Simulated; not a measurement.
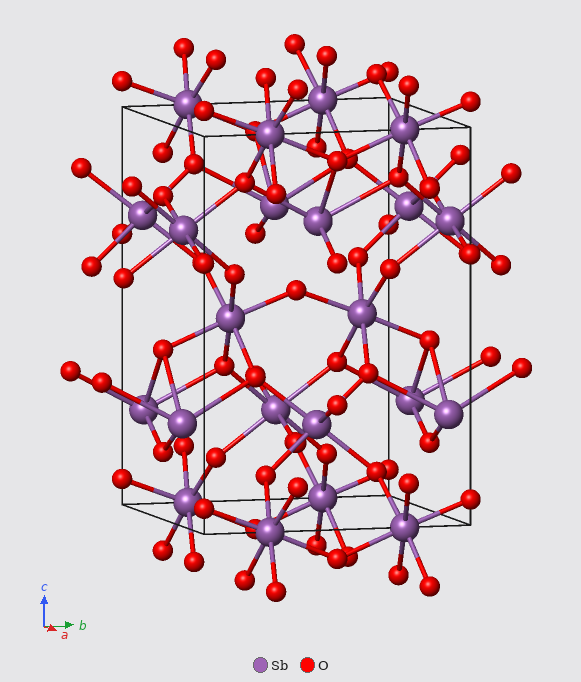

An orthographic ball-and-stick view of the structure, slightly off an axis. Lines trace the edges of the conventional unit cell. Some atoms of the next cells are drawn as well.

Sb$_{6}$O$_{13}$, space group Imm2 (No. 44), a = 7.235 Å, b = 7.260 Å, c = 10.421 Å, α = 90.00°, β = 90.00°, γ = 90.00°. The cell started as a structure listed in the Materials Project. Earlier steps of the study may have refined or changed the cell and positions. An electronic-structure calculation with the program was run on it.

This one geometry was computed with an electronic-structure code (DFT, plane waves, PAW) at five levels of theory: r2SCAN, HSE06, PBE0, PBE with spin-orbit coupling and PBE. It was relaxed beforehand with r2SCAN.

Which level gives the highest pressure at this volume, and what does that say about its equilibrium volume?

Highest: PBE with spin-orbit coupling (6.4 GPa) and PBE (6.4 GPa), which points to the largest equilibrium volume. Lowest, with the smallest volume: HSE06 (-1.5 GPa) and PBE0 (-1.6 GPa). Levels within 0.5 GPa of each other can't be told apart.

How does the band gap change with the level of theory?

PBE: a gap of 1.96 eV, indirect; PBE with spin-orbit coupling: a gap of 1.97 eV, indirect; r2SCAN: a gap of 2.54 eV, indirect; HSE06: a gap of 3.23 eV, indirect; PBE0: a gap of 3.96 eV, indirect.

Collect the results in a table.

| level | cutoff (eV) | k-mesh of the run's cell | gap (eV) | pressure (GPa) |
| --- | --- | --- | --- | --- |
| r2SCAN | 500 | 6×6×6 | 2.54 | 0.0 |
| HSE06 | 420 | 4×4×4 | 3.23 | -1.5 |
| PBE0 | 420 | 4×4×4 | 3.96 | -1.6 |
| PBE with spin-orbit coupling | 420 | 6×6×6 | 1.97 | 6.4 |
| PBE | 420 | 6×6×6 | 1.96 | 6.4 |

Gaps are taken on the k-mesh, the band path or extra points of each run.

Timing: 5 timed runs behind this (inputs of 19 atoms) needed 24 s to 4.6 min of wall time each (median 28 s), on one NVIDIA H100 GPU, with 2 threads of AMD EPYC 7R13 (Zen 3). Among them: r2SCAN single point, 24 s; PBE band structure, 26 s; PBE0 single point, 4.5 min; HSE06 single point, 4.6 min. This isn't a like-for-like benchmark. The hosts were shared with other jobs. The program was a development build.
